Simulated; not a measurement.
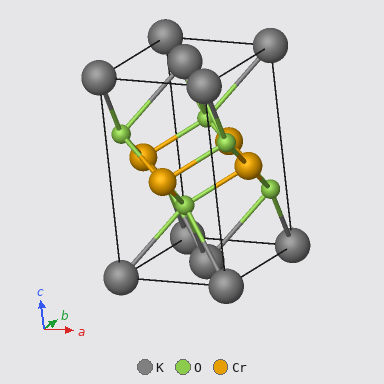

The image is a ball-and-stick drawing of a crystal, viewed slightly off an axis. The lines enclose the cell (the run's own, in a reduced setting); boundary atoms appear with their images.

```cif
data_structure
_symmetry_space_group_name_H-M 'P 1'
_symmetry_Int_Tables_number 1
_cell_length_a 3.0594
_cell_length_b 5.2991
_cell_length_c 6.2487
_cell_angle_alpha 106.420
_cell_angle_beta 90.000
_cell_angle_gamma 90.000
_cell_volume 97.17
loop_
_atom_site_label
_atom_site_type_symbol
_atom_site_fract_x
_atom_site_fract_y
_atom_site_fract_z
_atom_site_occupancy
K1 K 0.00000 0.00000 0.00000 1
K2 K 0.50000 0.50000 0.00000 1
O1 O 0.00000 0.77590 0.32770 1
O2 O 0.50000 0.27590 0.32770 1
O3 O 0.50000 0.72410 0.67230 1
O4 O 0.00000 0.22410 0.67230 1
Cr1 Cr 0.50000 0.00000 0.50000 1
Cr2 Cr 0.00000 0.50000 0.50000 1
```

Level of theory and settings: DFT, PAW plane waves, PBE, plane-wave cutoff 420 eV, k-points about 0.34 Å⁻¹ apart, Fermi-Dirac smearing of 0.1 eV, collinear spins.

What magnetic order and moments does the run give?

Answer. In the lowest state found: antiferromagnetic (within this cell). Site moments: 1 Cr +2.4 μB and 1 Cr −2.4 μB. The net spin moment of the whole cell is 0.0 μB.

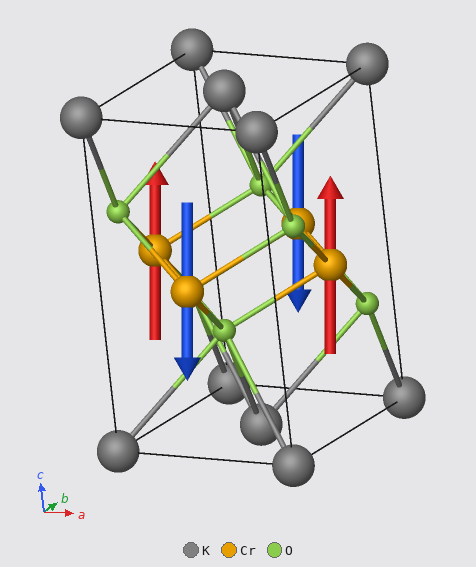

Arrows are the site magnetic moments above 0.25 μB (those induced on non-metal atoms are left out); longer means larger, and red and blue are up and down (without spin-orbit coupling the axis itself is arbitrary).

Provenance: a structure as deposited in the Crystallography Open Database, scaled to 101.5 % of the listed volume; not relaxed. An electronic-structure calculation with the program was run on it.

Time and hardware: the run behind this (8 atoms in its input) needed 1.9 min of wall time on one thread (processor not recorded). Command: `dft run input.yaml --threads 1 --pin off --max-ram 2560MiB --backend cpu --events-out ev --progress --plain --runs-dir out`. The program was a development build.
